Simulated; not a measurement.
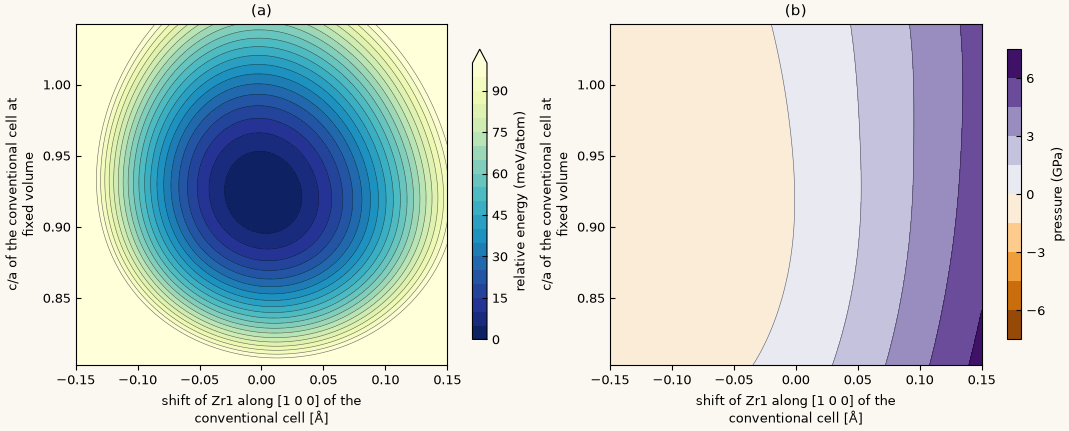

Zr₃O (P6_322, No. 182; 8 atoms in the cell). The energy is mapped over a free internal coordinate and the cell. First axis: shift of Zr1 along [1 0 0] of the conventional cell, Cartesian (1 0 0), its symmetry partners moved as symmetry demands (measured in the relaxed cell). Second axis: c/a of the conventional cell at fixed volume. Nothing is relaxed (all other coordinates fixed). The grid has 7 × 7 points. Points are written as (first, second). Energies: meV/atom, counted from the lowest grid point. Computed with an electronic-structure code, DFT PBE, scalar-relativistic, plane waves, PAW. Settings: cutoff 520 eV, k-mesh 9×9×8 in the order of the run's cell vectors, gaussian smearing 0.15 eV, no spin polarisation.

Panel (a) is the energy; panel (b) is the computed pressure, in GPa.

Drawn: filled contours, one colour for all values above the top of the scale. Between grid points the surface is interpolated.

How does the pressure vary over the map, and what is it at the lowest grid point?

Answer. It runs from −1.2 GPa at (−0.10 Å, 0.923) to 6.5 GPa at (0.15 Å, 0.803). At the lowest grid point, (0.00 Å, 0.923), it is 0.0 GPa.

PAW datasets: the set soft_1.

The run behind this (8 atoms in its input) needed 13 min on 4 threads of Arm Neoverse V1. Command: `dft run input.yaml --threads 4 --pin off --max-ram 8192MiB --backend cpu --events-out ev --progress --plain --runs-dir out`. The host was shared, so the time is rough. The program was a development build.
